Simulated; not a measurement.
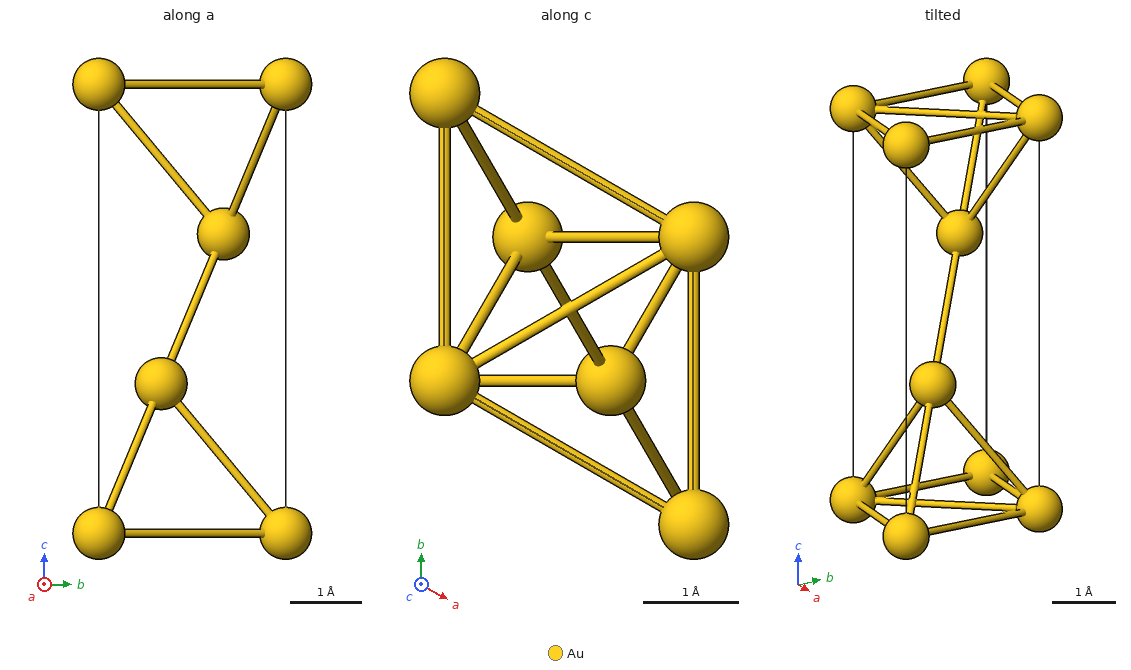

The image is a ball-and-stick drawing of a crystal, viewed along the a axis, along the c axis and slightly off an axis. Lines trace the edges of the conventional unit cell. Cell: a = 3.054 Å, b = 3.054 Å, c = 6.358 Å, α = 90.00°, β = 90.00°, γ = 120.00°.

- The element is gold.
- Its lattice is rhombohedral (trigonal R), its space group R-3m (No. 166).
- The cell holds three atoms.
- Counting contacts within bonding distance, the coordination numbers are Au 12.

Its origin is a measured structure from the Crystallography Open Database. The cell was then strained or its atoms displaced on purpose. It went into a calculation with the program.

At this level of theory the cell isn't at rest (compressed, at 8 GPa), so its distances can differ from those at equilibrium, the more so the softer the solid.

Time and hardware: the r2SCAN single point behind this took 7.6 s of wall time on one thread of Intel Xeon 6975P-C (Granite Rapids), with a peak memory of 0.47 GiB. The host was shared with other jobs. The program was a development build.
